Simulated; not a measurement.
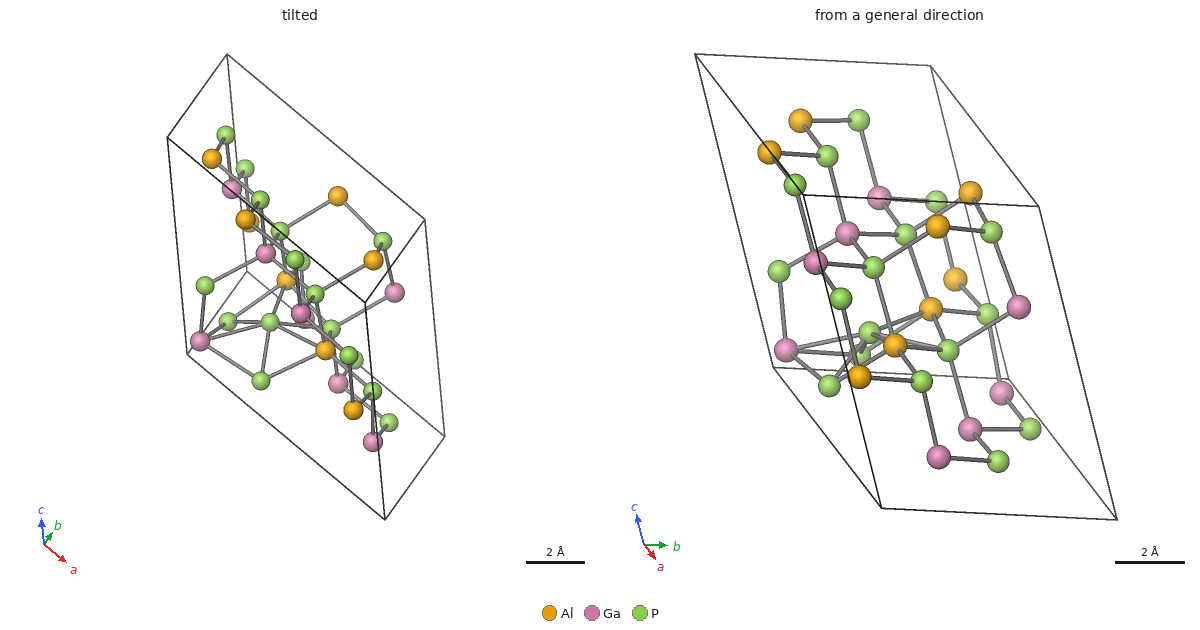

A ball-and-stick rendering, viewed slightly off an axis and from a general direction. The supercell is drawn as a box. The host is AlGaP$_{2}$, in a cell of 32 sites, and the cell carries a charge of +3.

What imperfection does the supercell contain?

Answer. An interstitial phosphorus atom. It is bonded to three P, two Al and one Ga (about 2.3 to 2.4 Å to P, 2.6 Å to Al, 2.6 Å to Ga).

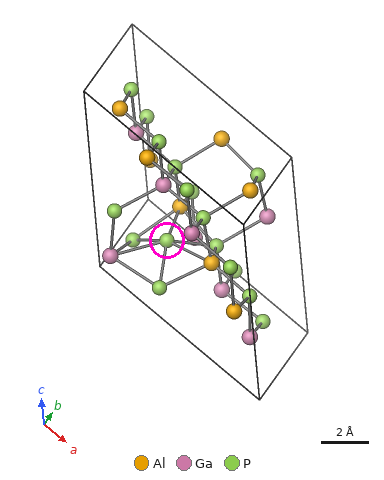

The same cell with a ring at the defect's site.

The atoms were relaxed in the host's cell with the program, DFT PBE, scalar-relativistic, plane waves, PAW.

The PBE relaxation behind this (33 atoms in its input) took 8.3 min on 4 threads of AMD EPYC 7R43 (Zen 3), with a peak memory of 2 GiB. The machine was shared, so the time is rough. The program was a development build.
